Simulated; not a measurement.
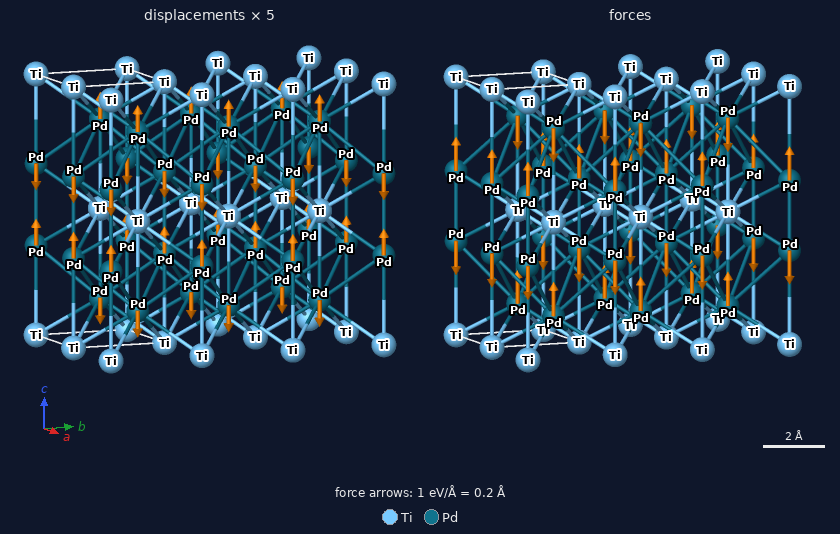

Left: a symmetric starting cell of TiPd₂, with orange arrows for the displacements applied to it (without the part that the change of the cell carries along). Right: the displaced structure with the computed forces. Besides, the cell is strained by −1.1 % along c and −4.1 % across it (volume −9.1 %). The picture is a ball-and-stick view of the conventional cell (2 times the calculation's cell), repeated 2 × 3 × 1 with one cell outlined, seen slightly off an axis. Lengths and directions refer to the drawn axes.

Computed with DFT PBE, scalar-relativistic, plane waves, PAW. Settings: plane-wave cutoff 420 eV; k-point mesh 18 × 18 × 18; occupations gaussian; smearing width 0.1 eV; no spin polarisation.

Question: Describe the distortion and the response.

Answer: The Pd atoms are displaced by 0.18 Å relative to the cell. No relaxation follows. The starting cell wasn't computed here and needn't be at equilibrium, so the pressure needn't be due to the change alone. Near-neighbour distances before and after: Pd–Pd 2.753 → 2.359 Å, Pd–Ti 2.694 → 2.514 Å, Pd–Ti 3.012 → 3.160 Å, Pd–Pd 2.835 → 2.975 Å. The space group stays I4/mmm (No. 139). The pressure is 31.7 GPa (not all of it need come from the change, since the unchanged cell can be under pressure at this level too). The principal stresses (compression positive) are 45.7 GPa along c and 24.7 GPa across it. The largest forces, 5.8 eV/Å, act on 2 Pd atoms of the calculation's cell. The forces point straight back along the displacements (cosine −1.00).

The PBE single point behind this (3 atoms in its input) took 13 s (wall time) on one thread (processor not recorded). Command: `dft run input.yaml --threads 1 --pin off --max-ram 1331MiB --backend cpu --events-out ev --progress --plain --runs-dir out`. The program was a development build.
